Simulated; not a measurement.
# Run report: BN, single-point calculation (part 2 of 2)

Continued. System: BN (slab, 18 atoms in the cell). Method: DFT PBE+D3(BJ), scalar-relativistic, plane waves, PAW, no spin polarisation; cutoff 420 eV, 11×5×1 k-mesh, Gaussian smearing of 0.05 eV. The structure derives from a Materials Project entry. It belongs to a series of runs on one base structure; here: (0 2 1) slab cut from the bulk.

Geometry of the input (Å; fractional positions):
```
2.5077  0.0000  0.0000
-1.2538  5.4743  0.0000
0.0000  0.0000  26.0250
B  0.3430  0.6860  0.2882
N  0.7907  0.5815  0.3051
B  0.6860  0.3721  0.3390
N  0.1338  0.2675  0.3559
B  0.0291  0.0581  0.3899
N  0.4768  0.9536  0.4068
B  0.3721  0.7442  0.4407
N  0.8198  0.6397  0.4576
B  0.7151  0.4303  0.4915
N  0.1629  0.3258  0.5085
B  0.0582  0.1164  0.5424
N  0.5059  0.0118  0.5593
B  0.4012  0.8024  0.5932
N  0.8489  0.6979  0.6101
B  0.7442  0.4885  0.6441
N  0.1920  0.3840  0.6610
B  0.0873  0.1746  0.6949
N  0.5350  0.0700  0.7118
```

```
WARN: The output density's exchange-correlation potential varies sharply where the density is thin. Do not read a vacuum level from v_tot or v_xc, or from such a field of the output density. On a cell that repeats whose density bears no net charge and no dipole along the vacuum's axis use v_es (v_loc + v_h of the components); under efield.dipole_correction with no amplitude use v_es + v_field, which holds any external_charges[].barrier, or the levels of the report's work_function block, which leave it out; under a non-zero efield.amplitude the vacuum is tilted and has no level; on a cell that repeats and bears such a dipole with no correction it is tilted too, and efield.dipole_correction with no amplitude gives each side of its ramp a level where efield: is served; in a cell that repeats whose density bears a net charge (total_charge, or a fill off its count) it is curved and has none; of a slab under crystal.periodic whose density bears no net charge use v_es, which has a level on each side, short of where the two are joined; of another it falls or rises all the way out and has none; of a slab beside external_charges read slab_vacuum_level instead, which it has where they leave it neutral. The grid or the basis barely resolves most such structure, and the values can differ between equally converged runs; as a rule a tighter scf.convergence.dr2_threshold does not remove it. Where the density itself ripples (under the LDA too) a higher basis.ecutwfc lessens it. The files hold the spikes' plane waves up to the density's cutoff. Files: v_tot_of_output_density and the like, and their columns of v_z.tsv (output.write_potential); v_xc_of_output_density and the like, and their columns of v_comp_z.tsv (output.write_potential_components). Measured: with its Gaussian average of σ = 0.25 Å subtracted twice, the exchange-correlation potential is over 0.1 eV at 258 of the grid points where the equally averaged density (valence and model cores) is under 1e-3 e/Å³, and 0.249 eV at the most among them, at an averaged density of 6.3e-4 e/Å³. The input density's (outcome.potential() and, of a run that writes arrays, v_tot and v_xc) is over 0.1 eV, so measured, at 407 points of its own thin density, 0.252 eV at the most. See output.write_potential in the manual, Limitations
SCF converged after 24 iterations
Free energy (F): -4877.196877 eV
Harris-Foulkes:  -4877.196877 eV  (|F-HF|=2.23e-8)
Internal energy: -4877.180572 eV  (E = F + TS)
E sigma→0 (E₀):  -4877.188725 eV
Entropy (-TS):   -0.016305 eV (-0.906 meV/atom)
Fermi energy:    -0.650912 eV
Dipole field:    D = -0.088011 V/Å  (p = -0.173765 e·Å, saw-weighted, corrected)
Work function:   Φ+ = 7.2934 eV   Φ− = 5.0029 eV
Levels:          The Fermi level and band energies are counted from a zero that moves with the ramp; work functions are not
--- Per-component energies (eV) ---
  E_band       = -628.867843
  E_kinetic    = 1637.537854
  E_local      = -46757.123165  (includes V_loc(G=0)·N_el)
  E_nonlocal   = 521.111597
  E_hartree    = 22597.724695
  E_xc         = -824.389724
  E_vxc        = -1022.189309  (∫ρ·V_xc dr)
  E_paw        = -1859.926683  (= ΣΔE_a)
  E_vpaw       = -203.998276  (= ΣTr[D̂ρ^β])
  E_aug_tail   = 0.000891  (compensation charges beyond the density's cutoff)
  E_efield     = 0.007647  (sawtooth field / dipole correction)
  E_vefield    = 0.364246  (∫n·V_field dr)
  E_ewald      = 19810.031724
  E_disp       = -2.155408  (pairwise vdW)
  E_smearing   = -0.016305  (= −TS)
  E_closure    = 0.000000  (closes the sum)
  Σ components = -4877.196877   (vs F -4877.196877, Δ=0.00e0)
--- Forces (eV/Å), atoms counted from 1 ---
  atom   1  B      0.00001132     0.02521057     0.03192085
  atom   2  N     -0.00002680     0.65057824    -0.55342466
  atom   3  B      0.00001792    -0.90829223     0.63847105
  atom   4  N     -0.00001744     0.36240074    -0.25612558
  atom   5  B      0.00001808    -0.20772439     0.25385058
  atom   6  N     -0.00001789     0.19035662    -0.25139719
  atom   7  B      0.00001804    -0.17601423     0.27897040
  atom   8  N     -0.00001732     0.18044879    -0.26769929
  atom   9  B      0.00001577    -0.18251760     0.27048404
  atom  10  N     -0.00001402     0.17974227    -0.26954862
  atom  11  B      0.00001510    -0.17756464     0.26282636
  atom  12  N     -0.00001109     0.19151388    -0.27542890
  atom  13  B      0.00001685    -0.20605078     0.30500475
  atom  14  N     -0.00001433     0.18101766    -0.36701014
  atom  15  B      0.00000852    -0.14902260     0.37958318
  atom  16  N     -0.00000574     0.88480516    -0.84377154
  atom  17  B      0.00000759    -1.61534665     1.47857912
  atom  18  N     -0.00000489     0.77648382    -0.81530387
  max |Σ_I F_I| component: 2.47e-5 eV/Å
--- Stress (GPa, compression-positive) ---
       -2.105755       0.000199      -0.000013
        0.000199       0.774950      -0.606018
       -0.000013      -0.606004       0.438694
  P = ⅓ Tr σ = -0.2974 GPa (-2.974 kbar)
--- Band table (eV; the first three rows and the last of 28) ---
  k-point 0: bands = ["-20.0902", "-19.4849", "-19.0015", "-18.5553", "-18.1012", "-17.6271", "-17.1235", "-16.5182", "-15.0178", "-11.0421", "-10.0501", "-9.0311", "-7.8825", "-7.2541", "-6.9528", "-6.6681", "-6.5434", "-6.4596", "-6.0740", "-5.9701", "-5.6144", "-5.5228", "-5.4769", "-5.1222", "-5.0016", "-4.7123", "-4.3887", "-4.2641", "-4.0064", "-3.7832", "-3.4101", "-3.2266", "-2.9590", "-2.3636", "-1.8665", "-1.0191", "-0.6511", "2.7873", "3.6568", "3.8782", "4.1946", "4.7189", "4.8893", "5.3050", "5.6078", "5.9280", "6.4263", "6.7914", "6.9534", "7.1587", "7.5943", "7.7296", "7.9911", "8.2060"]
  k-point 1: bands = ["-20.0545", "-19.4712", "-19.0077", "-18.5827", "-18.1412", "-17.6545", "-17.1236", "-16.4957", "-15.0057", "-10.9863", "-10.0189", "-9.0366", "-7.9220", "-7.7249", "-6.9090", "-6.7251", "-6.5519", "-6.2897", "-5.9725", "-5.8796", "-5.5212", "-5.5063", "-5.3668", "-5.1170", "-4.7984", "-4.7046", "-4.3902", "-4.2586", "-3.9419", "-3.7826", "-3.4078", "-3.2299", "-3.0409", "-2.3672", "-2.0322", "-0.9638", "-0.6640", "2.4796", "3.5089", "3.7871", "4.1635", "4.7371", "5.1234", "5.4266", "5.7609", "6.1329", "6.4418", "6.6432", "6.9406", "7.2122", "7.3089", "7.6183", "7.8875", "8.0411"]
  k-point 2: bands = ["-19.9881", "-19.4560", "-19.0220", "-18.6242", "-18.2029", "-17.6979", "-17.1249", "-16.4624", "-14.9864", "-10.8897", "-9.9696", "-9.0498", "-8.0769", "-7.9590", "-7.1671", "-6.7669", "-6.5655", "-6.2856", "-5.9767", "-5.5677", "-5.5188", "-5.4233", "-5.1085", "-4.8673", "-4.6920", "-4.4048", "-4.3554", "-4.2498", "-3.8631", "-3.7816", "-3.4041", "-3.2937", "-3.2356", "-2.3733", "-2.3704", "-0.8762", "-0.6827", "1.9682", "3.1563", "3.8805", "4.4429", "4.9383", "5.2179", "5.6537", "5.8270", "6.0617", "6.3159", "6.6736", "6.8609", "7.0022", "7.3047", "7.5292", "7.6736", "7.9100"]
  k-point 27: bands = ["-17.7125", "-17.2795", "-16.9915", "-16.7380", "-16.4900", "-16.2327", "-15.9621", "-15.6404", "-14.1041", "-11.3324", "-10.9759", "-10.5925", "-10.3308", "-10.0120", "-9.7358", "-9.3183", "-8.8143", "-8.6494", "-7.8972", "-7.6960", "-7.3641", "-6.9429", "-6.6224", "-6.2690", "-5.8949", "-5.4700", "-4.0933", "-3.7071", "-3.4243", "-3.1721", "-2.9237", "-2.6423", "-2.3528", "-2.0289", "-1.1819", "-0.3945", "-0.2533", "1.2506", "2.6501", "2.9750", "3.2690", "3.5179", "3.8034", "4.0956", "4.4482", "5.0974", "6.5835", "7.8827", "8.2081", "8.4222", "8.8359", "9.0349", "9.3959", "9.5420"]
```

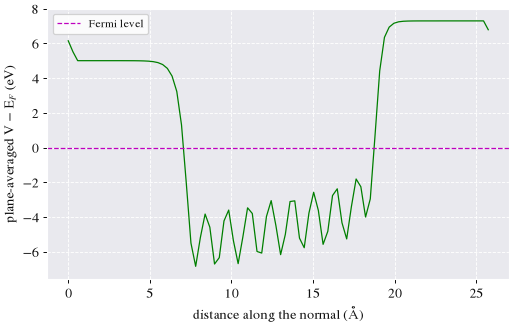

Plane average of the electrostatic potential energy of an electron across the cell, from the Fermi level. The vacuum level lies 7.29 eV above the Fermi level on the upper side and 5.00 eV on the lower.

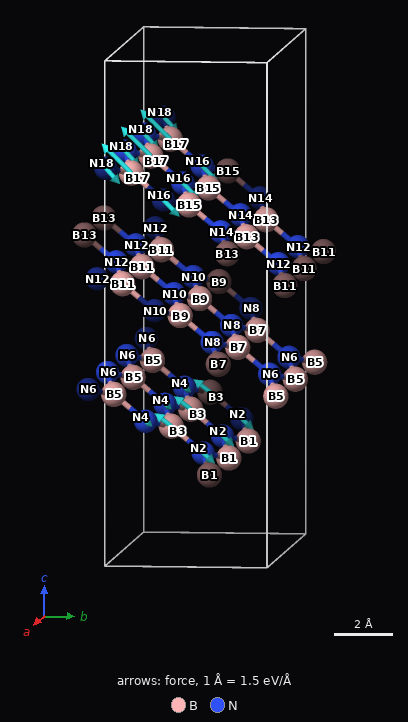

Forces on the atoms as teal arrows (ball-and-stick view of the 2 × 1 repeat of the cell, with the vacuum cut short, seen slightly off an axis; neighbours outside the cell are drawn fainter; atoms are numbered from 1 in the order of the input); the smallest are left out. The largest act on B17 (2.19 eV/Å); N16 (1.22 eV/Å); N18 (1.13 eV/Å); B3 (1.11 eV/Å), among others. The geometry is not a stationary point of this energy.

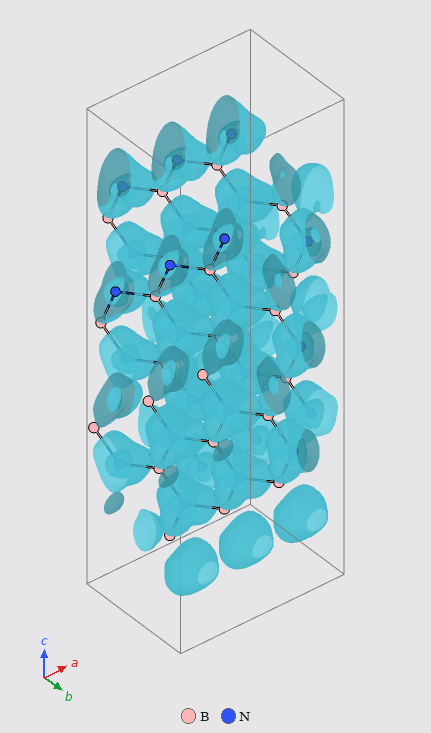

Isosurface of the electron localisation function at 0.7 (cyan), seen at an oblique angle. Only the valence region is drawn (cores and ρ < 0.01 e/Å³ removed). Sticks mark near contacts. Values along some short contacts: B–N (1.45 Å): the ELF peaks at about 0.95 between the atoms, which marks a polar covalent bond. In a PAW calculation such maps are meaningful between the atoms, not at the nuclei.

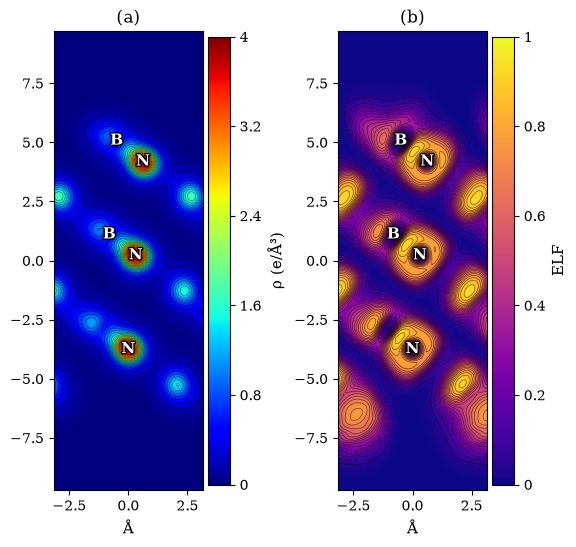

(a) valence electron density; (b) ELF on the (100) plane of the calculation cell, a cut from vacuum to vacuum. Atoms in the plane: N and B. The density dies away to nearly zero in the vacuum.

The PBE+D3(BJ) single point behind this (18 atoms in its input) took 1.8 min on 2 threads of Intel Xeon at 2.5 GHz (Skylake/Cascade Lake), with a peak memory of 0.8 GiB. The command was `dft run input.yaml --threads 2 --pin off --max-ram 5120MiB --backend cpu --events-out ev --progress --plain --runs-dir out`. The host was shared with other jobs. The program was a development build.
